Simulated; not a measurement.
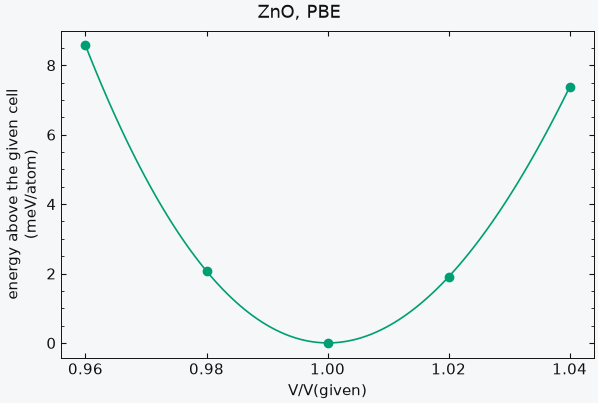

The plot gives the computed energy above the given cell against V/V(given) for ZnO, space group P6_3mc (No. 186).

Starting cell:
```cif
data_structure
_symmetry_space_group_name_H-M 'P 1'
_symmetry_Int_Tables_number 1
_cell_length_a 3.2794
_cell_length_b 3.2794
_cell_length_c 5.2935
_cell_angle_alpha 90.000
_cell_angle_beta 90.000
_cell_angle_gamma 120.000
_cell_volume 49.30
loop_
_atom_site_label
_atom_site_type_symbol
_atom_site_fract_x
_atom_site_fract_y
_atom_site_fract_z
_atom_site_occupancy
Zn1 Zn 0.33333 0.66667 0.00151 1
Zn2 Zn 0.66667 0.33333 0.50151 1
O1 O 0.33333 0.66667 0.38059 1
O2 O 0.66667 0.33333 0.88059 1
```

Method: plane-wave density functional theory, PAW datasets, Gaussian smearing 0.05 eV: equation of state, the given cell scaled in volume with shape and atoms relaxed at each volume (as far as symmetry leaves them free); third-order Birch-Murnaghan fit. Level: PBE, no spin polarisation.

- PAW set: soft_2
- wave cutoff: 420 eV
- k mesh: 12×12×8
- symmetry use: detected

V(given) is 12.33 Å³/atom.

This calculation gives: equilibrium volume 12.33 Å³/atom and bulk modulus 129 GPa.

Now O is replaced by S on all its sites, which gives ZnS in the same structure. The second calculation uses k mesh 10×10×6. How do these quantities change?

The equilibrium volume rises from 12.33 to 20.18 Å³/atom (+64 %) and the bulk modulus falls from 129 to 69 GPa (−47 %).

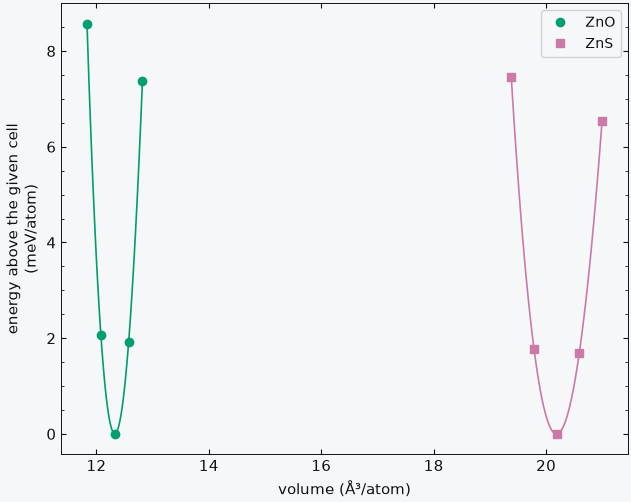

The two results together.

V0 and the bulk modulus come from third-order Birch–Murnaghan fits.

Wall-clock times with 4 atoms in the input, where recorded: PBE fixed-volume relaxation (8 runs), 4.3 to 5.6 s each; PBE single point (2 runs), 20 to 22 s each. They ran on 4 threads of Arm Neoverse V2. Launch command: `dft run input.yaml --threads 4 --pin off --max-ram 7168MiB --backend cpu --events-out ev --progress --plain --runs-dir out`. The times give a sense of scale, and aren't a controlled comparison. The hosts were shared, so the times are rough. The program was a development build.
